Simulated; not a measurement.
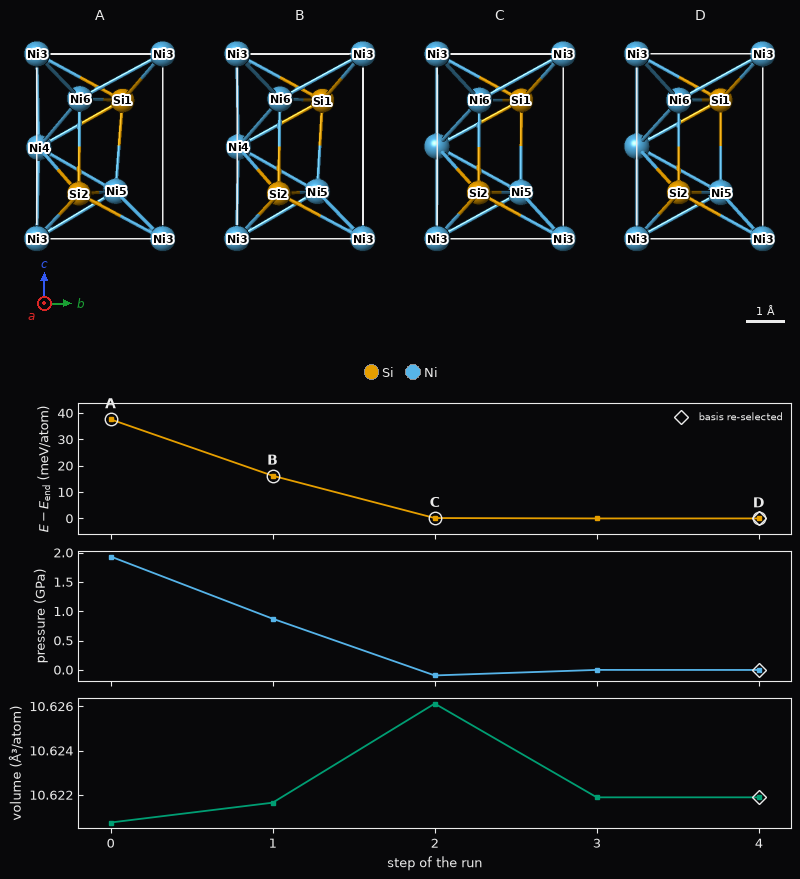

Frames of a relaxation of solid SiNi2 (set up in P1), marked on the history of the run. Style: ball-and-stick. Shown: the cell of the calculation, along the a axis.

Case: all atoms moved at random, sigma 0.05 Å for each component; relaxed back.

These are results of DFT PBEsol, scalar-relativistic, plane waves, PAW, not measurements. Set-up: plane-wave cutoff 420 eV; k-point mesh 12 × 12 × 8; occupations gaussian; smearing width 0.15 eV; no spin polarisation; cell and atoms relaxed; force threshold 0.01 eV/Å; at most 80 steps.

**Describe the path.**

After 3 accepted moves (4 points after the start) the energy has fallen by 37.6 meV per atom. Largest force component: 2.2 eV/Å at the start, 0.0013 eV/Å at the end. The pressure goes from 1.93 to 0.00 GPa. At 1 point the geometry stayed and the basis and grid were re-selected for the new cell (energy shift of less than 0.05 meV per atom at most each time). Ni5 moves most: 0.14 Å roughly along [1 2 0]. By element the largest moves are Ni 0.14 Å, Si 0.07 Å. The lattice vectors keep their values. Near-neighbour distances that change, for instance: Ni4–Ni5 2.352 → 2.549 Å, Si2–Ni5 2.377 → 2.233 Å, Si2–Ni5 (another image) 2.120 → 2.233 Å, Ni3–Ni5 2.444 → 2.549 Å. The space group (tolerance 0.01 Å) goes from P1 (No. 1) to P6_3/mmc (No. 194). Cost: 3.6 min on 2 threads of Intel(R) Xeon(R) 6975P-C (Granite Rapids), on a shared host, peak memory 1.5 GiB. Energy changes below include the shifts from bases selected anew. From step 0 to 1: Ni5 moves most (0.04 Å), energy −21.4 meV per atom. From step 1 to 2: Ni5 moves most (0.09 Å), energy −16.1 meV per atom. From step 2 to 4: energy −0.2 meV per atom.

```tsv
step	E − E(0), meV/atom	largest force component, eV/Å	pressure, GPa	volume, Å³/atom	note
0	0.00	2.1625	1.93	10.621	
1	-21.40	1.3623	0.87	10.622	
2	-37.46	0.0203	-0.10	10.626	
3	-37.61	0.0013	0.00	10.622	
4	-37.61	0.0013	0.00	10.622	same geometry, new basis
```

Limits of the set-up: an element that often carries a moment was run without spin polarisation.
